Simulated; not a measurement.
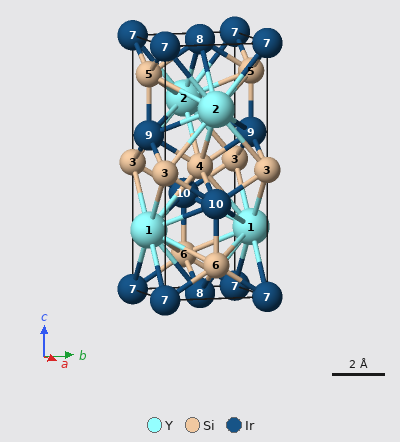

Figure 1. The input geometry (ball-and-stick view of the cell of the calculation, seen slightly off an axis; atoms are numbered from 1 in the order of the input).

## Band-structure calculation, with input and output: YIr2Si2 (part 1 of 2)

- system: YIr2Si2 (P4/nmm, 10 atoms in the cell)
- method: DFT PBE, spin-orbit coupling, plane waves, PAW

The structure derives from an entry of the Crystallography Open Database. Figures and captions count atoms from 1; the log counts them from 0 in places.

What the program printed:
```
Engine: dft, aarch64-unknown-linux-gnu
Pseudopotentials: kind: paw_fr
Pseudopotential: Y, paw_fr, valence charge 11, recommended cutoff 420 eV (normal), Y.paw#standard-fr
Pseudopotential: Si, paw_fr, valence charge 4, recommended cutoff 420 eV (normal), Si.paw#standard-fr
Pseudopotential: Ir, paw_fr, valence charge 17, recommended cutoff 420 eV (normal), Ir.paw#standard-fr
Functional definition: PBE
  parameter kappa = 0.804
  parameter beta = 0.06672455060314922
  exchange = pbe_x(kappa = kappa, mu = beta*pi^2/3)
  correlation = pbe_c(beta = beta)
non-collinear run that drives no moment, with spin-orbit: no starting moment large enough to seed its density (crystal.atoms[].spin), no starting occupations that ask for one, no magnetisation constraint and no magnetic field, so the semilocal B_xc is pinned to zero
Crystal: 10 atoms, lattice volume = 168.189 Å³
Basis set: ecut = 420 eV, 3289 PW (Γ), exchange–correlation on 60×60×144 points (8 copies of the dense FFT grid, shifted against one another)
Bands: 128, of which v1, the nominal top of the filled ones, is band 106 counted from 1 (105 counted from 0)
Symmetry: 16 space group operations + 16 with time reversal
Magnetic group: BNS 129.412 (UNI 1072), of the structure as read, at distance tolerance 5.5e-5 Å
k-points: 63 of 400
Projection manifold: j_resolved (fully-relativistic pseudo-atomic orbitals)
Non-local potential: Y, projectors of the file, l = 0: 3, l = 1: 4, l = 2: 4, l = 3: 2
Non-local potential: Si, projectors of the file, l = 0: 2, l = 1: 4, l = 2: 4
Non-local potential: Ir, projectors of the file, l = 0: 3, l = 1: 4, l = 2: 4, l = 3: 2
PAW form: soft (Blöchl's): semilocal exchange-correlation on the pseudo side does not see the compensation charge
PAW one-centre angular grid: Y, 590 points (default); XC on 64 Gauss nodes
PAW one-centre angular grid: Si, 110 points (default); XC on 64 Gauss nodes
PAW one-centre angular grid: Ir, 590 points (default); XC on 64 Gauss nodes
Initial density: superposition of atomic densities (chi_scale 0.1, normalization cell, long waves kept (reshape's long-wave potential 0.17 eV rms))
Initial wavefunctions: pseudopotential atomic-orbital guess
Functional: x = pbe(κ = 0.804, μ = 0.2195149727645171), c = pbe(β = 0.06672455060314922)
SCF iter   1: F=—  HF=-58124.321658 eV  |F-HF|=—  |Δ(HF+E_count)|=         —  Δρ=7.82e-2  dr2=3.32e1  dr2_m=0.00e0 (ungated)  ethr=3.10e-3  |M|=0.00e0 ∫|m|=0.00e0 μB  |m|>n=0.0e0 m-floor=0.0e0 τ_xc=0.0e0  β_m=0.30  ⟨swp⟩=5.7  Hψ=17393  notcnv=0  defer=66
preconditioner: auto → Kerker (q_TF=auto, 2.526 Å⁻¹)  [metal: Δε(μ)=0.026 eV  Ē_g=6.300 eV  σ=0.100 eV  W_gap=0.14  n_scr=54 (ndim 8)  ℏωp=21.8 eV  f_vac=0.000  D(μ)=4.48/eV (n_scr^D=30)]
spin=Noncollinear: Kerker preconditioning applied to the charge; magnetization (m_x, m_y, m_z) channels mix plain (no charge-response kernel on spin).
SCF iter   2: F=—  HF=-58121.904758 eV  |F-HF|=—  |Δ(HF+E_count)|=    2.42e0  Δρ=3.58e-2  dr2=5.25e0  dr2_m=0.00e0 (ungated)  ethr=3.10e-3  |M|=0.00e0 ∫|m|=0.00e0 μB  |m|>n=0.0e0 m-floor=0.0e0 τ_xc=0.0e0  β_m=0.38  ⟨swp⟩=2.2  Hψ=6200  notcnv=0  defer=928
SCF iter   3: F=—  HF=-58121.409532 eV  |F-HF|=—  |Δ(HF+E_count)|=   4.95e-1  Δρ=1.71e-2  dr2=1.32e0  dr2_m=0.00e0 (ungated)  ethr=3.10e-3  |M|=0.00e0 ∫|m|=0.00e0 μB  |m|>n=0.0e0 m-floor=0.0e0 τ_xc=0.0e0  β_m=0.58  ⟨swp⟩=2.3  Hψ=4816  notcnv=0  defer=924
SCF iter   4: F=—  HF=-58121.243487 eV  |F-HF|=—  |Δ(HF+E_count)|=   1.66e-1  Δρ=4.85e-3  dr2=1.73e-1  dr2_m=0.00e0 (ungated)  ethr=1.24e-3  |M|=0.00e0 ∫|m|=0.00e0 μB  |m|>n=0.0e0 m-floor=0.0e0 τ_xc=0.0e0  β_m=0.63  ⟨swp⟩=2.1  Hψ=4698  notcnv=0  defer=932
SCF iter   5: F=—  HF=-58121.218248 eV  |F-HF|=—  |Δ(HF+E_count)|=   2.52e-2  Δρ=2.00e-3  dr2=3.82e-2  dr2_m=0.00e0 (ungated)  ethr=1.64e-4  |M|=0.00e0 ∫|m|=0.00e0 μB  |m|>n=0.0e0 m-floor=0.0e0 τ_xc=0.0e0  β_m=0.74  ⟨swp⟩=2.4  Hψ=5306  notcnv=0  defer=932
SCF iter   6: F=—  HF=-58121.215688 eV  |F-HF|=—  |Δ(HF+E_count)|=   2.56e-3  Δρ=9.43e-4  dr2=1.16e-2  dr2_m=0.00e0 (ungated)  ethr=3.61e-5  |M|=0.00e0 ∫|m|=0.00e0 μB  |m|>n=0.0e0 m-floor=0.0e0 τ_xc=0.0e0  β_m=0.79  ⟨swp⟩=1.7  Hψ=3673  notcnv=0  defer=932
SCF iter   7: F=—  HF=-58121.214626 eV  |F-HF|=—  |Δ(HF+E_count)|=   1.06e-3  Δρ=4.37e-4  dr2=1.88e-3  dr2_m=0.00e0 (ungated)  ethr=1.09e-5  |M|=0.00e0 ∫|m|=0.00e0 μB  |m|>n=0.0e0 m-floor=0.0e0 τ_xc=0.0e0  β_m=0.89  ⟨swp⟩=1.7  Hψ=3665  notcnv=0  defer=932
SCF iter   8: F=—  HF=-58121.214437 eV  |F-HF|=—  |Δ(HF+E_count)|=   1.89e-4  Δρ=1.06e-4  dr2=8.87e-5  dr2_m=0.00e0 (ungated)  ethr=1.77e-6  |M|=0.00e0 ∫|m|=0.00e0 μB  |m|>n=0.0e0 m-floor=0.0e0 τ_xc=0.0e0  β_m=0.95  ⟨swp⟩=2.0  Hψ=3832  notcnv=0  defer=932
SCF iter   9: F=—  HF=-58121.214835 eV  |F-HF|=—  |Δ(HF+E_count)|=   3.98e-4  Δρ=3.72e-5  dr2=1.42e-5  dr2_m=0.00e0 (ungated)  ethr=8.37e-8  |M|=0.00e0 ∫|m|=0.00e0 μB  |m|>n=0.0e0 m-floor=0.0e0 τ_xc=0.0e0  β_m=0.97  ⟨swp⟩=2.0  Hψ=4571  notcnv=0  defer=932
SCF iter  10: F=-58121.214833 eV  HF=-58121.214833 eV  |F-HF|=5.32e-8  |Δ(HF+E_count)|=   1.48e-6  Δρ=4.77e-6  dr2=7.72e-8  dr2_m=0.00e0 (ungated)  ethr=9.43e-11  |M|=0.00e0 ∫|m|=0.00e0 μB  |m|>n=0.0e0 m-floor=0.0e0 τ_xc=0.0e0  ⟨swp⟩=15.3  Hψ=30952  notcnv=0
SCF 1 converged in 10 iterations: F = -58121.214833 eV  dr2 = 7.72e-8
  greatest PAW one-centre occupation: 1.000 electrons in one spin orbital (limit 2), on the Ir atom at site 9 (counted from 0), in its partial waves of l = 0
```

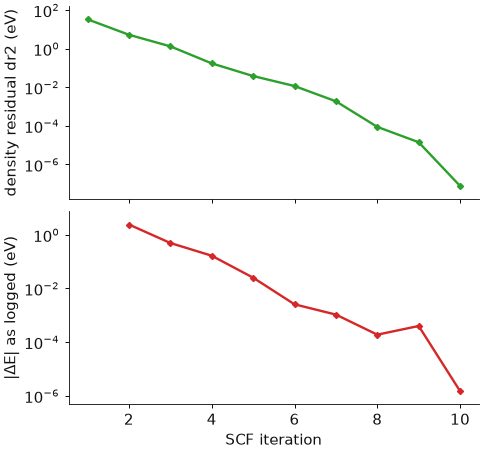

Figure 2. Convergence of the self-consistent field: density residual dr2 and size of the energy change against the SCF iteration. The residual falls at every step.

```
NSCF: frozen V_eff on 93 k-points
SCF converged after 10 iterations
Magnetization: |M| = 0.0000 μB,  M = (+0.0000, +0.0000, +0.0000) μB
Absolute magnetization: 0.0000 μB (∫|m|)
  site 0: m = (+0.0000, +0.0000, +0.0000) μB, |m| = 0.0000 μB  (R = 1.30 Å)
  site 1: m = (+0.0000, +0.0000, +0.0000) μB, |m| = 0.0000 μB  (R = 1.30 Å)
  site 2: m = (+0.0000, +0.0000, +0.0000) μB, |m| = 0.0000 μB  (R = 1.00 Å)
  site 3: m = (+0.0000, +0.0000, +0.0000) μB, |m| = 0.0000 μB  (R = 1.00 Å)
  site 4: m = (+0.0000, +0.0000, +0.0000) μB, |m| = 0.0000 μB  (R = 0.98 Å)
  site 5: m = (+0.0000, +0.0000, +0.0000) μB, |m| = 0.0000 μB  (R = 0.98 Å)
  site 6: m = (+0.0000, +0.0000, +0.0000) μB, |m| = 0.0000 μB  (R = 1.00 Å)
  site 7: m = (+0.0000, +0.0000, +0.0000) μB, |m| = 0.0000 μB  (R = 1.00 Å)
  site 8: m = (+0.0000, +0.0000, +0.0000) μB, |m| = 0.0000 μB  (R = 0.98 Å)
  site 9: m = (+0.0000, +0.0000, +0.0000) μB, |m| = 0.0000 μB  (R = 0.98 Å)
Free energy (F): -58121.214833 eV
Harris-Foulkes:  -58121.214833 eV  (|F-HF|=5.32e-8)
Internal energy: -58121.188409 eV  (E = F + TS)
E sigma→0 (E₀):  -58121.201621 eV
Entropy (-TS):   -0.026424 eV (-2.642 meV/atom)
Fermi energy:    15.744341 eV
--- Per-component energies (eV) ---
  E_band       = -941.602651
  E_kinetic    = 3278.442230
  E_local      = -8363.148768  (includes V_loc(G=0)·N_el)
  E_nonlocal   = 455.824825
  E_hartree    = 3259.576461
  E_xc         = -1648.571491
  E_vxc        = -1798.549869  (∫ρ·V_xc dr)
  E_paw        = -44698.572411  (= ΣΔE_a)
  E_vpaw       = -1033.334693  (= ΣTr[D̂ρ^β])
  E_aug_tail   = 0.000310  (compensation charges beyond the density's cutoff)
  E_ewald      = -10404.739565
  E_smearing   = -0.026424  (= −TS)
  E_closure    = 0.000000  (closes the sum)
  Σ components = -58121.214833   (vs F -58121.214833, Δ=0.00e0)
--- Forces (eV/Å), atoms counted from 1 ---
  atom   1  Y      0.00000000     0.00000000    -0.01409625
  atom   2  Y      0.00000000     0.00000000     0.01409625
  atom   3  Si     0.00000000     0.00000000    -0.00000000
  atom   4  Si     0.00000000     0.00000000     0.00000000
  atom   5  Si    -0.00000000     0.00000000    -0.03998905
  atom   6  Si    -0.00000000     0.00000000     0.03998905
  atom   7  Ir    -0.00000000     0.00000000    -0.00000000
  atom   8  Ir    -0.00000000     0.00000000     0.00000000
  atom   9  Ir     0.00000000     0.00000000    -0.01569988
  atom  10  Ir     0.00000000     0.00000000     0.01569988
  max |Σ_I F_I| component: 7.29e-17 eV/Å
--- Stress (GPa, compression-positive) ---
       -0.359764       0.000000       0.000000
        0.000000      -0.359764       0.000000
        0.000000       0.000000       0.163889
  P = ⅓ Tr σ = -0.1852 GPa (-1.852 kbar)
--- Band table (eV; the first three rows and the last of 63) ---
  k-point 0: bands = ["-76.2886", "-76.2886", "-76.2727", "-76.2727", "-75.9685", "-75.9685", "-75.9683", "-75.9683", "-43.2378", "-43.2378", "-43.1828", "-43.1828", "-42.9137", "-42.9137", "-42.9122", "-42.9122", "-29.9030", "-29.9030", "-29.6689", "-29.6689", "-29.6688", "-29.6688", "-29.6287", "-29.6287", "-29.4748", "-29.4748", "-29.4660", "-29.4660", "-29.4183", "-29.4183", "-29.4125", "-29.4125", "-26.6889", "-26.6889", "-26.6875", "-26.6875", "-7.6914", "-7.6914", "-7.6868", "-7.6868", "-6.3024", "-6.3024", "-6.2878", "-6.2878", "-6.2097", "-6.2097", "-6.2089", "-6.2089", "4.1723", "4.1723", "5.1709", "5.1709", "6.6024", "6.6024", "8.7476", "8.7476", "9.1305", "9.1305", "9.8123", "9.8123", "10.1916", "10.1916", "10.3170", "10.3170", "10.4482", "10.4482", "10.5104", "10.5104", "10.5798", "10.5798", "10.8220", "10.8220", "10.9787", "10.9787", "12.4972", "12.4972", "12.5734", "12.5734", "12.6387", "12.6387", "12.8412", "12.8412", "12.8813", "12.8813", "12.9006", "12.9006", "13.0065", "13.0065", "13.4593", "13.4593", "13.6206", "13.6206", "14.0743", "14.0743", "14.6082", "14.6082", "15.1432", "15.1432", "15.1905", "15.1905", "15.5447", "15.5447", "15.9279", "15.9279", "16.3576", "16.3576", "16.7702", "16.7702", "17.3696", "17.3696", "17.4345", "17.4345", "17.8040", "17.8040", "17.8326", "17.8326", "18.1388", "18.1388", "18.3666", "18.3666", "18.9045", "18.9045", "19.0919", "19.0919", "19.2868", "19.2868", "19.2997", "19.2997"]
  k-point 1: bands = ["-76.2886", "-76.2886", "-76.2727", "-76.2727", "-75.9684", "-75.9684", "-75.9683", "-75.9683", "-43.2378", "-43.2378", "-43.1828", "-43.1828", "-42.9137", "-42.9137", "-42.9121", "-42.9121", "-29.9030", "-29.9030", "-29.6689", "-29.6689", "-29.6688", "-29.6688", "-29.6286", "-29.6286", "-29.4748", "-29.4748", "-29.4660", "-29.4660", "-29.4183", "-29.4183", "-29.4125", "-29.4125", "-26.6887", "-26.6887", "-26.6877", "-26.6877", "-7.6907", "-7.6907", "-7.6875", "-7.6875", "-6.3003", "-6.3003", "-6.2899", "-6.2899", "-6.2098", "-6.2098", "-6.2088", "-6.2088", "4.2411", "4.2411", "5.0212", "5.0212", "6.7156", "6.7156", "8.7514", "8.7514", "9.1000", "9.1000", "9.8706", "9.8706", "10.1502", "10.1502", "10.2653", "10.2653", "10.3227", "10.3227", "10.5802", "10.5802", "10.6446", "10.6446", "10.8873", "10.8873", "10.9828", "10.9828", "12.4394", "12.4394", "12.5380", "12.5380", "12.5543", "12.5543", "12.5756", "12.5756", "12.8916", "12.8916", "13.0914", "13.0914", "13.1060", "13.1060", "13.4631", "13.4631", "13.5285", "13.5285", "14.5749", "14.5749", "14.6021", "14.6021", "15.1551", "15.1551", "15.1674", "15.1674", "15.4172", "15.4172", "15.8205", "15.8205", "16.3615", "16.3615", "16.4696", "16.4696", "17.2514", "17.2514", "17.6559", "17.6559", "17.7999", "17.7999", "17.9612", "17.9612", "18.0326", "18.0326", "18.3221", "18.3221", "19.0710", "19.0710", "19.1696", "19.1696", "19.2453", "19.2453", "19.4895", "19.4895"]
```

The PBE single point with spin-orbit coupling behind this (10 atoms in its input) took 11 min of wall time on 2 threads of Arm Neoverse V1, with a peak memory of 3 GiB. Command: `dft run input.yaml --threads 2 --pin off --max-ram 5120MiB --backend cpu --events-out ev --progress --plain --runs-dir out`. The host was shared with other jobs. The program was a development build.
